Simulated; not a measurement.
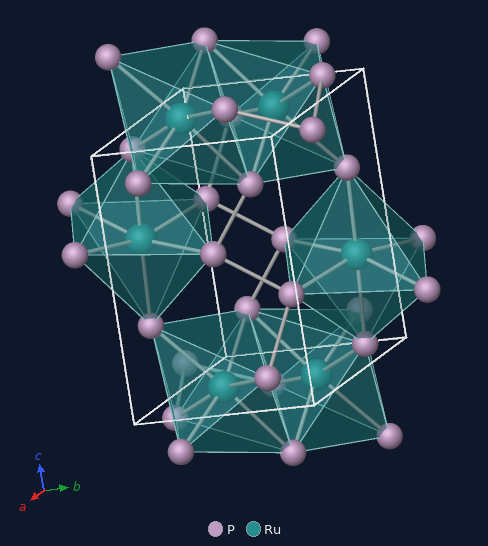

Drawn in the polyhedral manner and seen slightly off an axis. The frame is the conventional unit cell; atoms at its boundary are shown with their periodic copies. Some atoms of the next cells are drawn as well.

P$_{3}$Ru, space group P-1 (No. 2), a = 5.895 Å, b = 5.952 Å, c = 8.117 Å, α = 68.66°, β = 70.27°, γ = 72.78°. The initial geometry was a structure listed in the Materials Project. Earlier steps of the study may have refined or changed the cell and positions. It went into a calculation with the program.

This one geometry was computed with an electronic-structure code (DFT, plane waves, PAW) at five levels of theory: r2SCAN, PBE with spin-orbit coupling, HSE06, PBE0 and PBE. It was relaxed beforehand with r2SCAN.

Which level gives the highest pressure at this volume, and what does that say about its equilibrium volume?

Answer. Highest: PBE with spin-orbit coupling (1.9 GPa) and PBE (1.9 GPa), which points to the largest equilibrium volume. Lowest, with the smallest volume: HSE06 (-3.1 GPa) and PBE0 (-3.2 GPa). Levels within 0.5 GPa of each other can't be told apart.

How does the band gap change with the level of theory?

Answer. PBE with spin-orbit coupling: a gap of 0.97 eV, indirect; PBE: a gap of 0.98 eV, indirect; r2SCAN: a gap of 1.18 eV, indirect; HSE06: a gap of 1.92 eV, indirect; PBE0: a gap of 2.59 eV, indirect.

Collect the results in a table.

Answer.
| level | cutoff (eV) | k-mesh of the run's cell | gap (eV) | pressure (GPa) |
| --- | --- | --- | --- | --- |
| r2SCAN | 500 | 6×6×4 | 1.18 | 0.0 |
| PBE with spin-orbit coupling | 420 | 6×6×4 | 0.97 | 1.9 |
| HSE06 | 420 | 4×4×2 | 1.92 | -3.1 |
| PBE0 | 420 | 4×4×2 | 2.59 | -3.2 |
| PBE | 420 | 6×6×4 | 0.98 | 1.9 |

Gaps are taken on the k-mesh, the band path or extra points of each run.

Cost: 5 timed runs behind this (inputs of 16 atoms) took 21 s to 2.7 min of wall time each (median 21 s), on one NVIDIA H100 GPU, with 2 threads of AMD EPYC 7R13 (Zen 3). For example: r2SCAN single point, 21 s; PBE band structure, 21 s; HSE06 single point, 2 min; PBE0 single point, 2.7 min. Each time covers all that its run computed. The hosts were shared, so the times are rough. The program was a development build.
